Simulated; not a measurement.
**Mending a geometry relaxation on Al2O3**

System: Al2O3 (5 atoms in the cell).
Method of the first run: DFT LDA, scalar-relativistic, plane waves, PAW, no spin polarisation.

The structure derives from a Materials Project entry. The run did not end well. Text and figures count atoms from 1; the logs count them from 0 in places.

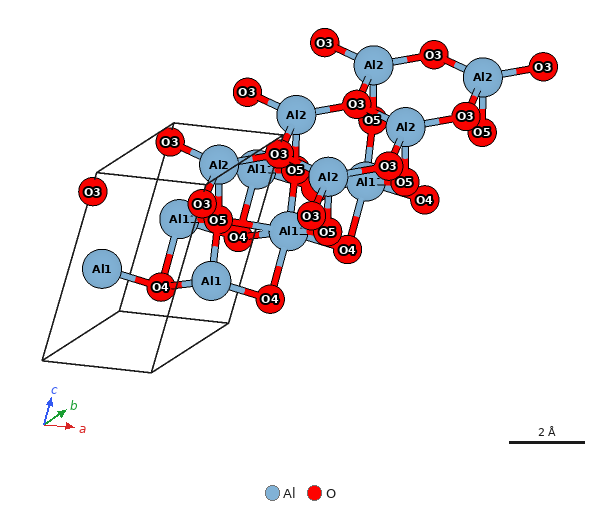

Fig. 1: The structure as given in the input (ball-and-stick view of the reduced cell, repeated 2 × 3 × 1, seen at an oblique angle; atoms are numbered from 1 in the order of the input). An atom can appear more than once, as a periodic image. Near neighbours in the periodic cell (some may lie outside the picture): Al has 6 O at 1.83 to 2.12 Å; Al has 5 O at 1.68 to 2.17 Å; O has 3 Al at 1.68 to 1.77 Å; O has 4 Al at 1.76 to 2.17 Å.

### The input, the first run
```yaml
crystal:
  lattice:
    - [1.500843248, 0.8665122532, 5.76671378]
    - [-1.500843248, 0.8665122532, 5.76671378]
    - [0.0, -1.7330245065, 5.76671378]
  atoms:
    - { symbol: Al, position: [0.8148179958, 0.8293664092, 0.808082168] }
    - { symbol: Al, position: [0.3134694777, 0.2734290809, 0.3179462095] }
    - { symbol: O, position: [0.9893619534, 0.9172359114, 0.9902907656] }
    - { symbol: O, position: [0.4485264718, 0.3908686725, 0.4424316441] }
    - { symbol: O, position: [0.2448715624, 0.135162278, 0.2209889597] }
basis:
  ecutwfc: 420
kpoints:
  mp_grid: { grid: [6, 6, 6] }
hamiltonian:
  xc: lda
scf:
  occupations: { method: gaussian, width: 0.02 }
output:
  forces: true
  stress: true
  eigenvalues: true
relax:
  adjacent_minimum: "off"
  f_tol: 0.005
  max_steps: 3
  cell: { stress_tol: 0.05 }
```

Launched with:
```bash
dft run input.yaml --threads 1 --pin off --max-ram 2560MiB --backend cpu --events-out ev --progress --plain --runs-dir out
```

Hardware: 1 thread of Arm Neoverse V1, 24 GiB of memory available, shared host.

### Output, shortened to warnings, some set-up lines, iterations and results (the first run)
```
Error: variable-cell relaxation did not converge after 3 steps: max|allowed force component| = 3.39e-1 eV/Å (threshold 5.0e-3), largest principal stress residual = 5.06e0 GPa on the free part of the cell (threshold 5.0e-2). Raise `relax.max_steps` over both its present limit and 3, loosen the thresholds, or start from a cell closer to the target (`relax.cell.p_target` or …
Basis set: ecut = 420 eV, 841 PW (Γ), FFT grids on a1−a3, a2−a3, a3
Symmetry: 1 space group operations
k-points: 112 of 216 (time reversal used)
Initial density: superposition of atomic densities (neutral atoms: chi_scale 0, normalization atom), corrected by the library's trained network
[...]
SCF iter   1: F=—  HF=-2698.671615 eV  |F-HF|=—  |Δ(HF+E_count)|=         —  Δρ=1.52e-2  dr2=9.44e-2  ethr=1.77e-3  ⟨swp⟩=6.3  Hψ=11430  notcnv=0
SCF iter   2: F=—  HF=-2698.643809 eV  |F-HF|=—  |Δ(HF+E_count)|=   2.78e-2  Δρ=3.05e-3  dr2=3.03e-3  ethr=3.93e-4  ⟨swp⟩=2.9  Hψ=4390  notcnv=0  defer=112
SCF iter   3: F=—  HF=-2698.642839 eV  |F-HF|=—  |Δ(HF+E_count)|=   9.70e-4  Δρ=1.14e-3  dr2=2.96e-4  ethr=1.26e-5  ⟨swp⟩=3.0  Hψ=3163  notcnv=0  defer=112
SCF iter   4: F=—  HF=-2698.642731 eV  |F-HF|=—  |Δ(HF+E_count)|=   1.08e-4  Δρ=1.21e-4  dr2=6.69e-6  ethr=1.23e-6  ⟨swp⟩=2.0  Hψ=2882  notcnv=0  defer=112
SCF iter   5: F=—  HF=-2698.642729 eV  |F-HF|=—  |Δ(HF+E_count)|=   1.96e-6  Δρ=3.12e-5  dr2=2.17e-7  ethr=2.79e-8  ⟨swp⟩=2.0  Hψ=2805  notcnv=0  defer=112
[... 16 lines ...]
SCF iter   6: F=—  HF=-2699.340491 eV  |F-HF|=—  |Δ(HF+E_count)|=   5.27e-7  Δρ=1.25e-5  dr2=3.37e-8  ethr=2.24e-9  ⟨swp⟩=2.0  Hψ=2905  notcnv=0
SCF iter   7: F=—  HF=-2699.340491 eV  |F-HF|=—  |Δ(HF+E_count)|=   7.51e-9  Δρ=2.39e-6  dr2=1.23e-9  ethr=1.40e-10  ⟨swp⟩=2.0  Hψ=2901  notcnv=0
SCF iter   8: F=-2699.340491 eV  HF=-2699.340491 eV  |F-HF|=3.18e-12  |Δ(HF+E_count)|=  1.46e-10  Δρ=4.54e-7  dr2=2.64e-11  ethr=1.00e-12  ⟨swp⟩=3.0  Hψ=7796  notcnv=0
SCF 3 converged in 8 iterations: F = -2699.340491 eV  dr2 = 2.64e-11
relax step   3: F+E_penalty+E_count = -2699.34049063 eV  Δ(F+E_penalty+E_count) = -2.213e-1 eV  max|allowed force component| = 3.392e-1 eV/Å  Δτ_max = 0.1249 Å  P = +1.835 …
Step failed. What follows is not a result of the run: it is the report of the last solve that finished, which converged after 8 SCF iterations.
Free energy (F): -2699.340491 eV
Harris-Foulkes:  -2699.340491 eV  (|F-HF|=3.18e-12)
Internal energy: -2699.340491 eV  (E = F + TS)
E sigma→0 (E₀):  -2699.340491 eV
Fermi energy:    10.001678 eV
--- Per-component energies (eV) ---
  E_band       = 17.460166
  E_kinetic    = 588.444235
  E_local      = -1022.888412  (includes V_loc(G=0)·N_el)
  E_nonlocal   = 170.416809
  E_hartree    = 374.206939
  E_xc         = -301.708397
  E_vxc        = -345.510819  (∫ρ·V_xc dr)
  E_paw        = -1330.725443  (= ΣΔE_a)
  E_vpaw       = -121.423119  (= ΣTr[D̂ρ^β])
  E_aug_tail   = 0.007645  (compensation charges beyond the density's cutoff)
  E_ewald      = -1177.496064
  E_core_change = 0.402198  (= ΣΔE_core)
  E_smearing   = -0.000000  (= −TS)
  E_closure    = -0.000000  (closes the sum)
  Σ components = -2699.340491   (vs F -2699.340491, Δ=0.00e0)
--- Forces (eV/Å), atoms counted from 1 ---
  atom   1  Al    -0.03810996     0.00515596     0.27537026
  atom   2  Al     0.03079105     0.00325918    -0.05881752
  atom   3  O     -0.05911639     0.01326665     0.21822996
  atom   4  O      0.07721380    -0.04637926    -0.33915042
  atom   5  O     -0.01077808     0.02469762    -0.09562249
  max |Σ_I F_I| component: 9.80e-6 eV/Å
--- Stress (GPa, compression-positive) ---
        3.462547      -0.905690       0.278010
       -0.905690       2.236323      -0.046107
        0.278010      -0.046107      -3.524160
  P = ⅓ Tr σ = 0.7249 GPa (7.249 kbar)
End of that report.
Error: variable-cell relaxation did not converge after 3 steps: max|allowed force component| = 3.39e-1 eV/Å (threshold 5.0e-3), largest principal stress residual = 5.06e0 GPa on the free part of the cell (threshold 5.0e-2). Raise `relax.max_steps` over both its present limit and 3, loosen the …
```

Q: Diagnose this run and give a change of the input that cures it.

A: The run did not converge: “variable-cell relaxation did not converge after 3 steps: max|allowed force component| = 3.39e-1 eV/Å (threshold 5.0e-3), largest principal stress residual = 5.06e0 GPa on the free part of the cell (threshold 5.0e-2). Raise `relax.max_steps` over both its present limit and 3, loosen the thresholds, or start from a cell closer to the target (`relax.cell.p_target` or `relax.cell.sigma_target`) …” Its last values aren't those of a finished run.

A run of the same system that converges differs from this input as follows (lines with − go, lines with + come):
```diff
-  max_steps: 3
+  max_steps: 100
```

### Output, shortened to warnings, some set-up lines, iterations and results (the second run)
```
Basis set: ecut = 420 eV, 841 PW (Γ), FFT grids on a1−a3, a2−a3, a3
Symmetry: 1 space group operations
k-points: 112 of 216 (time reversal used)
Initial density: superposition of atomic densities (neutral atoms: chi_scale 0, normalization atom), corrected by the library's trained network
[...]
SCF iter   1: F=—  HF=-2698.671615 eV  |F-HF|=—  |Δ(HF+E_count)|=         —  Δρ=1.52e-2  dr2=9.44e-2  ethr=1.77e-3  ⟨swp⟩=6.3  Hψ=11430  notcnv=0
SCF iter   2: F=—  HF=-2698.643809 eV  |F-HF|=—  |Δ(HF+E_count)|=   2.78e-2  Δρ=3.05e-3  dr2=3.03e-3  ethr=3.93e-4  ⟨swp⟩=2.9  Hψ=4390  notcnv=0  defer=112
SCF iter   3: F=—  HF=-2698.642839 eV  |F-HF|=—  |Δ(HF+E_count)|=   9.70e-4  Δρ=1.14e-3  dr2=2.96e-4  ethr=1.26e-5  ⟨swp⟩=3.0  Hψ=3163  notcnv=0  defer=112
SCF iter   4: F=—  HF=-2698.642731 eV  |F-HF|=—  |Δ(HF+E_count)|=   1.08e-4  Δρ=1.21e-4  dr2=6.69e-6  ethr=1.23e-6  ⟨swp⟩=2.0  Hψ=2882  notcnv=0  defer=112
SCF iter   5: F=—  HF=-2698.642729 eV  |F-HF|=—  |Δ(HF+E_count)|=   1.96e-6  Δρ=3.12e-5  dr2=2.17e-7  ethr=2.79e-8  ⟨swp⟩=2.0  Hψ=2805  notcnv=0  defer=112
[... 63 lines ...]
SCF iter   5: F=-2699.349619 eV  HF=-2699.349619 eV  |F-HF|=4.55e-13  |Δ(HF+E_count)|=  4.55e-13  Δρ=1.34e-8  dr2=4.35e-14  ethr=1.00e-12  ⟨swp⟩=1.0  Hψ=1904  notcnv=0
SCF iter   6: F=-2699.349619 eV  HF=-2699.349619 eV  |F-HF|=0.00e0  |Δ(HF+E_count)|=  4.55e-13  Δρ=3.83e-9  dr2=4.10e-15  ethr=1.00e-12  ⟨swp⟩=1.0  Hψ=1904  notcnv=0
SCF iter   7: F=-2699.349619 eV  HF=-2699.349619 eV  |F-HF|=9.09e-13  |Δ(HF+E_count)|=    0.00e0  Δρ=7.52e-10  dr2=1.91e-16  ethr=1.00e-12  ⟨swp⟩=1.0  Hψ=4256  notcnv=0
SCF 9 converged in 7 iterations: F = -2699.349619 eV  dr2 = 1.91e-16
relax step   9: F+E_penalty+E_count = -2699.34961888 eV  Δ(F+E_penalty+E_count) = +2.125e-4 eV  max|allowed force component| = 5.664e-4 eV/Å  Δτ_max = 0.0000 Å  P = -0.028 …
basis re-selected at this cell: Δ(F+E_penalty+E_count) = +2.125e-4 eV, ΔP = -0.004 GPa vs the last step (what re-selecting the basis moved, of the pressure what is left beyond the Pulay correction that the steps carried, after the strain that the cell walked since its last selection, with what the …
SCF converged after 7 iterations
Free energy (F): -2699.349619 eV
Harris-Foulkes:  -2699.349619 eV  (|F-HF|=9.09e-13)
Internal energy: -2699.349619 eV  (E = F + TS)
E sigma→0 (E₀):  -2699.349619 eV
Fermi energy:    9.919096 eV
--- Per-component energies (eV) ---
  E_band       = 16.907406
  E_kinetic    = 587.966303
  E_local      = -1025.255083  (includes V_loc(G=0)·N_el)
  E_nonlocal   = 170.103671
  E_hartree    = 375.336985
  E_xc         = -301.586183
  E_vxc        = -345.371110  (∫ρ·V_xc dr)
  E_paw        = -1330.523437  (= ΣΔE_a)
  E_vpaw       = -121.218133  (= ΣTr[D̂ρ^β])
  E_aug_tail   = 0.007788  (compensation charges beyond the density's cutoff)
  E_ewald      = -1175.801860
  E_core_change = 0.402198  (= ΣΔE_core)
  E_smearing   = -0.000000  (= −TS)
  E_closure    = -0.000000  (closes the sum)
  Σ components = -2699.349619   (vs F -2699.349619, Δ=0.00e0)
--- Forces (eV/Å), atoms counted from 1 ---
  atom   1  Al    -0.00002840    -0.00001755    -0.00037777
  atom   2  Al    -0.00011441     0.00011222     0.00043458
  atom   3  O      0.00012700    -0.00012416     0.00016255
  atom   4  O     -0.00004143     0.00004290    -0.00055945
  atom   5  O      0.00006007    -0.00001658     0.00037462
  max |Σ_I F_I| component: 3.45e-5 eV/Å
--- Stress (GPa, compression-positive) ---
       -0.024528      -0.000275       0.000160
       -0.000275      -0.025425      -0.000175
        0.000160      -0.000175      -0.033374
  P = ⅓ Tr σ = -0.0278 GPa (-0.278 kbar)
--- Relaxed structure (7 steps of the walk, 7 accepted, 2 SCFs on fresh bases) ---
  F+E_penalty+E_count = -2699.34961888 eV   max|allowed force component| = 5.664e-4 eV/Å   (the final SCF, on the basis selected at the relaxed cell)
  cell:  # Å, volume = 44.2203 Å³
    - [1.4941313014102646, 0.8626590107840607, 5.718060994803386]
    - [-1.4941317005332104, 0.8626458058681329, 5.718063082863049]
    - [-1.1635354121137029e-5, -1.725286469166192, 5.718059281906429]
  atoms:
[...]
```

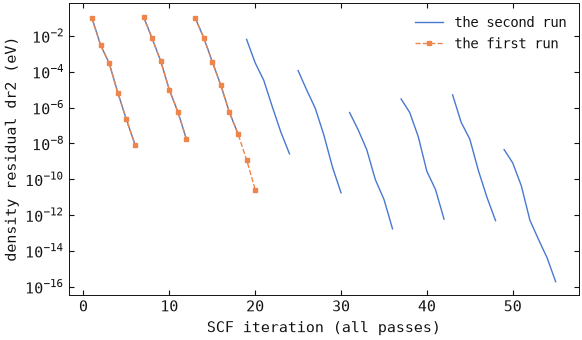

Fig. 2: Convergence of the two runs: density residual dr2 against the SCF iteration. A break in a curve parts two SCF passes. The second run takes 55 iterations in all, and the first run stops after 20.

### The two runs side by side

| quantity | the first run | the second run |
| --- | --- | --- |
| outcome | not converged | converged |
| free energy per atom (eV) | – | −539.8699 |
| gap on the mesh (eV) | – | 4.36 |
| pressure (GPa) | – | −0.03 |
| volume per atom (Å³) | – | 8.84 |
| largest force (eV/Å) | – | 0.001 |
| SCF iterations | – | 55 |
| irreducible k-points | – | 112 |
| wall time (shared host) | 34 s | 92 s |
